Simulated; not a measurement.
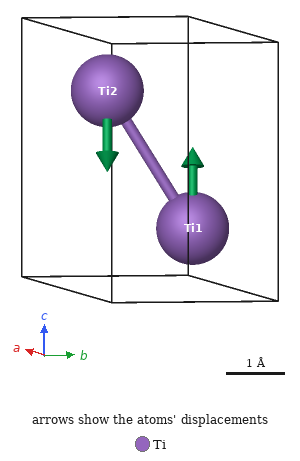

Phonons of a crystal of Ti, at the zone centre. The optical levels lie at 125 (×2), 196 cm⁻¹. One mode is drawn. The green arrows are the displacements of the atoms (eigenvector over the root of the mass), of arbitrary overall length and sign. Style: ball-and-stick. Shown: the cell of the calculation, from a free direction.

Computed with DFT PBEsol, scalar-relativistic, plane waves, PAW. Settings: plane-wave cutoff 420 eV; k-point mesh 24 × 24 × 14; occupations gaussian; smearing width 0.15 eV; no spin polarisation.

To which level does it belong?

The level at 196 cm⁻¹. This is the B₁g mode, the highest optical level, silent by symmetry (neither infrared- nor Raman-active). All motion is along c; atoms of one kind move against one another, with no net shift of their sublattice.

The PBEsol phonon run behind this took 34 s of wall time on 2 threads of AMD EPYC 9R45 (Zen 5), with a peak memory of 1.6 GiB. The host was shared, and the program was a development build.
